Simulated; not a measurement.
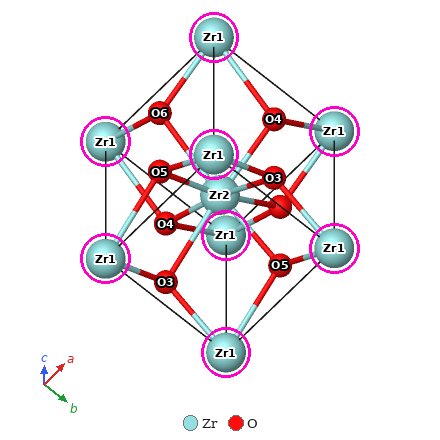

The system is ZrO₂ (P4_2/nmc, No. 137; 6 atoms in the cell); the picture shows the reference structure. One atom moved over a plane, all else fixed (x along [1 0 0], y along [0 1 0], z along [0 0 1] of the conventional cell). Coordinates scanned: (1) shift of Zr1 along the Cartesian direction [1 1 0]; (2) shift of Zr1 along z. Nothing is relaxed (all other atoms fixed). The grid has 11 × 11 points; 36 points were computed and 85 follow by symmetry. Points are written as (first, second). Energies: eV per cell, counted from the lowest grid point. Level of theory: DFT PBEsol, scalar-relativistic, plane waves, PAW. Settings: cutoff 420 eV, k-mesh 6×6×6, gaussian smearing 0.05 eV, no spin polarisation.

Its coordinates:

```yaml
crystal:
  lattice:
    - [3.58466, 0.00000, 0.00000]
    - [0.00000, 3.58466, 0.00000]
    - [0.00000, 0.00000, 5.17904]
  atoms:
    - { symbol: Zr, position: [0.00000, 0.00000, 0.00000] }
    - { symbol: Zr, position: [0.50000, 0.50000, 0.50000] }
    - { symbol: O, position: [0.00000, 0.50000, 0.20117] }
    - { symbol: O, position: [0.00000, 0.50000, 0.70117] }
    - { symbol: O, position: [0.50000, 0.00000, 0.29883] }
    - { symbol: O, position: [0.50000, 0.00000, 0.79883] }
```

The input of one point:

```yaml
crystal:
  lattice:
    - [3.584658435, 0.0, 0.0]
    - [0.0, 3.584658435, 0.0]
    - [0.0, 0.0, 5.1790366077]
  atoms:
    - { symbol: Zr, position: [0.0, 0.0, 0.0] }
    - { symbol: Zr, position: [0.5, 0.5, 0.5] }
    - { symbol: O, position: [0.0, 0.5, 0.2011708807] }
    - { symbol: O, position: [0.0, 0.5, 0.7011708807] }
    - { symbol: O, position: [0.5, 0.0, 0.2988291193] }
    - { symbol: O, position: [0.5, 0.0, 0.7988291193] }
basis:
  ecutwfc: 420
kpoints:
  mp_grid: { grid: [6, 6, 6] }
hamiltonian:
  xc: pbesol
  pseudopotentials: { kind: paw, paw: { folder: soft_1 } }
scf:
  occupations: { method: gaussian, width: 0.05 }
output:
  forces: true
  stress: true
  eigenvalues: true
  write_density: true
  write_potential: true
  elf: true
  volumetric_format: npy
```

Range: shift of Zr1 along the Cartesian direction [1 1 0] from −0.680 to 0.680 Å; shift of Zr1 along z from −0.680 to 0.680 Å.

What landscape does the calculation give?

Answer. The lowest grid point is at (0.000 Å, 0.000 Å). No other kind of well shows on this grid. The highest grid point, (−0.680 Å, −0.680 Å), lies 12.8 eV above the lowest. Near the minimum the curvatures are about 8.2 and 24 eV/Å² along the soft and the stiff direction. The gap on the k-mesh is 4.0 eV at the lowest point and runs from 0.7 to 4.3 eV over the map.

| second ↓, first → | −0.680 | −0.544 | −0.408 | −0.272 | −0.136 | 0.000 | 0.136 | 0.272 | 0.408 | 0.544 | 0.680 |
| --- | --- | --- | --- | --- | --- | --- | --- | --- | --- | --- | --- |
| 0.680 | 12.8 | 9.8 | 7.4 | 5.8 | 5.0 | 4.7 | 5.0 | 5.8 | 7.4 | 9.8 | 12.8 |
| 0.544 | 9.6 | 7.2 | 5.3 | 4.1 | 3.4 | 3.2 | 3.4 | 4.1 | 5.3 | 7.2 | 9.6 |
| 0.408 | 6.9 | 4.9 | 3.5 | 2.5 | 2.0 | 1.9 | 2.0 | 2.5 | 3.5 | 4.9 | 6.9 |
| 0.272 | 4.9 | 3.3 | 2.1 | 1.4 | 1.0 | 0.9 | 1.0 | 1.4 | 2.1 | 3.3 | 4.9 |
| 0.136 | 3.6 | 2.2 | 1.2 | 0.6 | 0.3 | 0.2 | 0.3 | 0.6 | 1.2 | 2.2 | 3.6 |
| 0.000 | 3.2 | 1.9 | 0.9 | 0.4 | 0.1 | 0.0 | 0.1 | 0.4 | 0.9 | 1.9 | 3.2 |
| −0.136 | 3.6 | 2.2 | 1.2 | 0.6 | 0.3 | 0.2 | 0.3 | 0.6 | 1.2 | 2.2 | 3.6 |
| −0.272 | 4.9 | 3.3 | 2.1 | 1.4 | 1.0 | 0.9 | 1.0 | 1.4 | 2.1 | 3.3 | 4.9 |
| −0.408 | 6.9 | 4.9 | 3.5 | 2.5 | 2.0 | 1.9 | 2.0 | 2.5 | 3.5 | 4.9 | 6.9 |
| −0.544 | 9.6 | 7.2 | 5.3 | 4.1 | 3.4 | 3.2 | 3.4 | 4.1 | 5.3 | 7.2 | 9.6 |
| −0.680 | 12.8 | 9.8 | 7.4 | 5.8 | 5.0 | 4.7 | 5.0 | 5.8 | 7.4 | 9.8 | 12.8 |

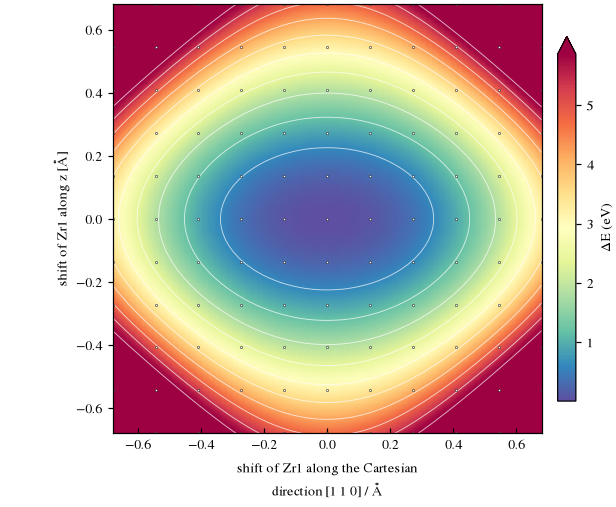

Drawn: a smooth colour map with a few white contour lines, dots at the grid points, one colour for all values above the top of the scale. Between grid points the surface is interpolated.

Each point was launched as `dft run input.yaml --threads 2 --pin off --max-ram 4096MiB --backend cpu --events-out ev --progress --plain --runs-dir out`. The whole map (36 points run) took 10 min on 2 threads of Arm Neoverse N1, on a shared host.
